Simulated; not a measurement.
## NiPtF$_{6}$: single-point calculation (part 2 of 2)

Continued. System: NiPtF$_{6}$ (R-3, 8 atoms in the cell). Method: DFT PBE+U, scalar-relativistic, plane waves, PAW, Ueff = 6.2 eV on Ni d, spin-polarised; cutoff 420 eV, 6×6×6 k-mesh, Gaussian smearing of 0.05 eV, collinear spins. The structure derives from an entry of the Crystallography Open Database.

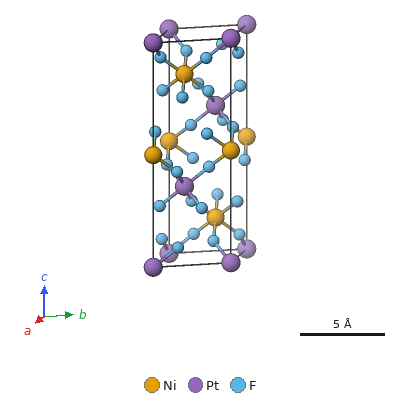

Figure 1. The structure (ball-and-stick view of the cell 3 times as large as that of the calculation, set on its symmetry axes, seen slightly off an axis).

The program's output, continued
```
SCF iter   1: F=—  HF=-23206.935639 eV  |F-HF|=—  |Δ(HF+E_count)|=         —  Δρ=3.88e-6 (↑3.48e-6 ↓3.88e-6)  dr2=2.90e-8  dr2_m=2.89e-9  M=2.000 μB ∫|m|=2.049 μB  ethr=3.72e-11  ⟨swp⟩=1.0  Hψ=45552  notcnv=0
preconditioner: auto → Resta (q_TF=auto, 2.636 Å⁻¹)  ε∞=4.4  [insulator: Δε(μ)=2.529 eV  Ē_g=16.213 eV  σ=0.050 eV  W_gap=1.00  n_scr=26 (ndim 8)  ℏωp=29.8 eV  f_vac=0.201  D(μ)=0.00/eV (n_scr^D=0)  ε∞_Penn≈4.4]
spin=Collinear: Resta preconditioning applied to the charge; magnetization (m = ρ↑ − ρ↓) channel mixes plain (no charge-response kernel on spin).
an SCF along what the orbitals of the run's state read of its open shells (or to have them read: on a GPU, or by another smearing), with 4 of the crystal's symmetry operations given up (112 k-points in place of 40), reached no lower state that the run goes on to. This is no proof of a minimum
SCF converged after 23 iterations
Magnetization: 2.0000 μB (40.0000 up, 38.0000 down)
Absolute magnetization: 2.0477 μB (∫|ρ↑−ρ↓|, with the PAW one-centre terms)
Spin contamination: 0.0048 ħ² per cell (⟨S²⟩ above its minimum at these occupations)
Per-site moments (μB) at R_I (Å): [(1.730886420375452, 0.807601761545158), (0.0288400738710605, 0.7837211593281261), (0.022786725702015672, 0.7837211593281261), (0.022786725702015627, 0.7837211593281265), (0.02278672570201557, 0.7837211593281265), (0.02278672570201564, 0.7837211593281262), (0.02278672570201567, 0.7837211593281266), (0.0227867257020157, 0.7837211593281264)]
Free energy (F): -23206.935639 eV
Harris-Foulkes:  -23206.935639 eV  (|F-HF|=7.52e-9)
Internal energy: -23206.935639 eV  (E = F + TS)
E sigma→0 (E₀):  -23206.935639 eV
Fermi energy:    7.000281 eV
--- Per-component energies (eV) ---
  E_band       = -1132.752279
  E_kinetic    = 2146.699624
  E_local      = -11156.130381  (includes V_loc(G=0)·N_el)
  E_nonlocal   = 1286.320823
  E_hartree    = 4420.338223
  E_xc         = -818.069579
  E_vxc        = -1016.217598  (∫ρ·V_xc dr)
  E_hubbard    = 0.651845  (on-site DFT+U / exact-exchange correction)
  E_vhub       = -24.007587  (the Hubbard potential's part of the band-sum identity)
  E_paw        = -12288.690852  (= ΣΔE_a)
  E_vpaw       = -1210.116020  (= ΣTr[D̂ρ^β])
  E_aug_tail   = 0.012587  (compensation charges beyond the density's cutoff)
  E_ewald      = -6798.067927
  E_smearing   = -0.000000  (= −TS)
  E_closure    = -0.000000  (closes the sum)
  Σ components = -23206.935639   (vs F -23206.935639, Δ=0.00e0)
--- Forces (eV/Å), atoms counted from 1 ---
  atom   1  Ni     0.00000000     0.00000000     0.00000000
  atom   2  Pt     0.00000000     0.00000000     0.00000000
  atom   3  F      0.93209489    -0.45161720    -0.42228537
  atom   4  F     -0.07493548     1.03302645    -0.42228537
  atom   5  F     -0.85715941    -0.58140926    -0.42228537
  atom   6  F     -0.93209489     0.45161720     0.42228537
  atom   7  F      0.07493548    -1.03302645     0.42228537
  atom   8  F      0.85715941     0.58140926     0.42228537
  max |Σ_I F_I| component: 0.00e0 eV/Å
--- Stress (GPa, compression-positive) ---
       16.260489       0.000015      -0.000000
       -0.000015      16.260489      -0.000000
       -0.000000      -0.000000      15.359470
  P = ⅓ Tr σ = 15.9601 GPa (159.601 kbar)
--- Band table (eV; the first three rows and the last of 80) ---
  k-point 0 ↑: bands = ["-98.3654", "-93.5528", "-58.7625", "-58.7278", "-58.7278", "-47.8314", "-47.7313", "-47.7313", "-17.6921", "-17.0298", "-17.0298", "-16.7530", "-16.6316", "-16.6316", "-2.5423", "-2.5423", "-1.7844", "-0.8218", "-0.8218", "-0.7763", "0.3049", "0.3049", "0.5720", "1.1863", "1.3265", "1.3265", "1.4935", "1.4935", "2.1222", "2.6419", "2.6419", "2.6482", "2.8784", "3.0437", "3.0437", "3.3986", "3.3986", "5.3903", "5.5667", "5.5667", "9.1287", "9.1287", "10.9715", "17.2804", "17.9792", "18.7720", "18.8498", "18.8498"]
  k-point 1 ↑: bands = ["-98.3654", "-93.5528", "-58.7625", "-58.7278", "-58.7278", "-47.8315", "-47.7313", "-47.7313", "-17.6405", "-17.0181", "-17.0181", "-16.8146", "-16.6451", "-16.6451", "-2.4354", "-2.4354", "-1.6314", "-0.7478", "-0.7478", "-0.7018", "-0.1240", "-0.1240", "0.3504", "1.1380", "1.1380", "1.1433", "1.8715", "1.8715", "2.1730", "2.5755", "2.7053", "2.7053", "2.8352", "3.0847", "3.0847", "3.4392", "3.4392", "5.4021", "5.5471", "5.5471", "9.0076", "9.0076", "11.3414", "16.3925", "18.2756", "18.9214", "18.9381", "18.9381"]
  k-point 2 ↑: bands = ["-98.3654", "-93.5529", "-58.7625", "-58.7278", "-58.7278", "-47.8315", "-47.7314", "-47.7314", "-17.5042", "-16.9916", "-16.9916", "-16.9708", "-16.6752", "-16.6752", "-2.1276", "-2.1276", "-1.2479", "-0.9771", "-0.9771", "-0.4564", "-0.3062", "-0.3062", "-0.0468", "0.6559", "0.6559", "0.7340", "2.2937", "2.3037", "2.3037", "2.5164", "2.7767", "2.8658", "2.8658", "3.1494", "3.1494", "3.5713", "3.5713", "5.4059", "5.4835", "5.4835", "8.7600", "8.7600", "12.3113", "15.0428", "18.2982", "18.9564", "19.1689", "19.1689"]
  k-point 39 ↓: bands = ["-96.0544", "-93.5287", "-56.4854", "-56.4854", "-56.4813", "-47.8006", "-47.7026", "-47.7025", "-17.2404", "-17.1151", "-16.9428", "-16.7688", "-16.6828", "-16.6318", "-2.0789", "-1.6195", "-1.0809", "-0.3187", "-0.1729", "0.2175", "0.3556", "0.4578", "0.8343", "1.2281", "1.4087", "1.6875", "2.2274", "2.2624", "2.5929", "2.6617", "2.8886", "2.9381", "3.3436", "3.3840", "3.5939", "5.2375", "5.3663", "5.5778", "8.3620", "8.6172", "10.1882", "10.2541", "14.7896", "15.0047", "16.5082", "16.6824", "18.7083", "18.9050"]
Occupation matrices written to [file]
--- Löwdin populations: 8 sites ---
  site symbol       q [e]    m [muB]
     0     Ni     16.5790     1.7716
     1     Pt     16.0990     0.0355
     2      F      7.5024     0.0309
     3      F      7.5024     0.0309
     4      F      7.5024     0.0309
     5      F      7.5024     0.0309
     6      F      7.5024     0.0309
     7      F      7.5024     0.0309
  spilling = 0.003942 (of n_electrons = 78.000000)
--- Bader charges: 8 sites ---
  site symbol  charge [e]  shift [e]    m [muB]
     0     Ni      1.5223     0.0080     1.7954
     1     Pt      2.0468     0.0139     0.0431
     2      F     -0.5948     0.0037     0.0269
     3      F     -0.5948     0.0037     0.0269
     4      F     -0.5948     0.0037     0.0269
     5      F     -0.5949     0.0037     0.0269
     6      F     -0.5948     0.0037     0.0269
     7      F     -0.5948     0.0037     0.0269
  estimated error of the sums over rays = 1.6e-4 e
```

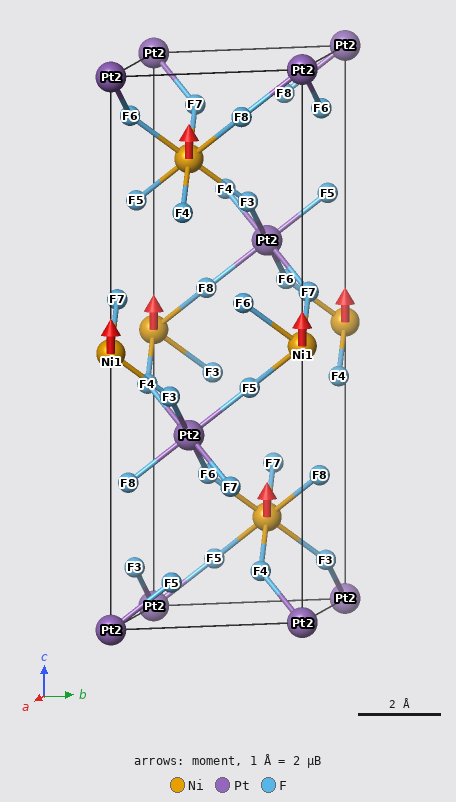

Figure 2. Magnetic moments of the sites as red arrows (ball-and-stick view of the cell 3 times as large as that of the calculation, set on its symmetry axes, seen slightly off an axis; atoms are numbered from 1 in the order of the input); small moments hardly show. The run is collinear, so the axis drawn is arbitrary. Site moments: Ni1 (1.73 μB). They are counted near the atoms and needn't add up to the moment of the cell.

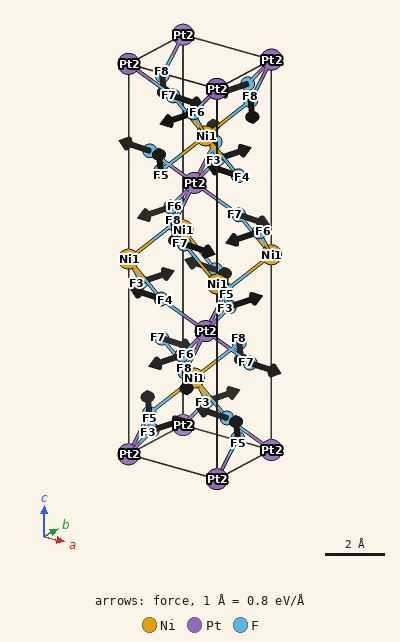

Figure 3. Forces on the atoms as black arrows (ball-and-stick view of the cell 3 times as large as that of the calculation, set on its symmetry axes, seen slightly off an axis; atoms are numbered from 1 in the order of the input). The largest act on all 6 F atoms (1.12 eV/Å). The geometry is not a stationary point of this energy.

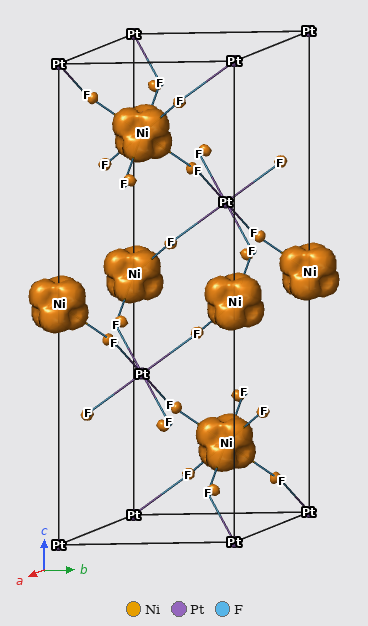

Figure 4. Isosurfaces of the spin density (up minus down) at +0.1 (orange) and −0.1 e/Å³ (purple), seen at an oblique angle. Sticks mark near contacts. The outline is the cell set on symmetry axes. The cell of the calculation (8 atoms) carries 2.0 μB net. In a PAW calculation such maps are meaningful between the atoms, not at the nuclei.

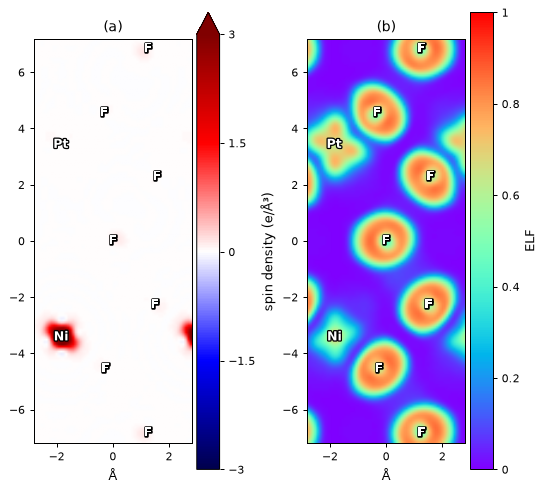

Figure 5. (a) spin density (up minus down); (b) electron localisation function on the (010) plane of the conventional cell. The section cuts through Ni, Pt and F sites. Pt–F (1.90 Å): the ELF is about 0.15 at the midpoint. Ni–F (1.96 Å): the ELF is about 0.10 at the midpoint. The strong features right at Ni and Pt lie inside the PAW spheres (semicore, d or f shells) and say nothing about bonding. The cell of the calculation (8 atoms) carries 2.0 μB net.

The run was set up as follows.

Input
```yaml
crystal:
  lattice:
    - [-2.465, 4.2695052407, 0.0]
    - [-4.93, 0.0, 0.0]
    - [-2.465, 1.4231684136, 4.56]
  atoms:
    - { symbol: Ni, position: [0.5, 0.5, 0.5], spin: 2.0 }
    - { symbol: Pt, position: [0.0, 0.0, 0.0] }
    - { symbol: F, position: [0.118, 0.758, 0.751] }
    - { symbol: F, position: [0.373, 0.118, 0.751] }
    - { symbol: F, position: [0.758, 0.373, 0.751] }
    - { symbol: F, position: [0.882, 0.242, 0.249] }
    - { symbol: F, position: [0.627, 0.882, 0.249] }
    - { symbol: F, position: [0.242, 0.627, 0.249] }
magnetization:
  spin_polarized: true
basis:
  ecutwfc: 420
  fft_grid_basis: typed
kpoints:
  mp_grid: { grid: [6, 6, 6] }
hamiltonian:
  xc: pbe
  hubbard: { sites: [{ species: Ni, l: d, u_eff: 6.2 }] }
  pseudopotentials: { kind: paw }
scf:
  occupations: { method: gaussian, width: 0.05 }
output:
  forces: true
  stress: true
  eigenvalues: true
  bader: true
  write_density: true
  volumetric_format: npy
  populations: true
  elf: true
```

Command:
```bash
dft run input.yaml --threads 2 --pin off --max-ram 4096MiB --backend cpu --events-out ev --progress --plain --runs-dir out
```

Summary

- outcome: converged
- space group (tolerance 0.01 Å): R-3 (148)
- electrons treated: 78
- free energy: −23206.9356 eV
- Fermi energy: 7.000 eV
- gap on the k-point mesh: 2.53 eV
- net moment of the cell: 2.00 μB
- integrated absolute moment: 2.05 μB
- pressure: 15.96 GPa
- largest force (length of the vector): 1.119 eV/Å
- hardware: 2 threads of Arm Neoverse N1, 98 GiB of memory available, shared host
- wall time: 2.6 min (CPU time 5.1 min)
- peak memory: 1.9 GiB

Remarks

Spin–orbit coupling is left out, which matters for Pt. The cell is under a pressure of 16.0 GPa at this level, so it is not at its volume of zero pressure.
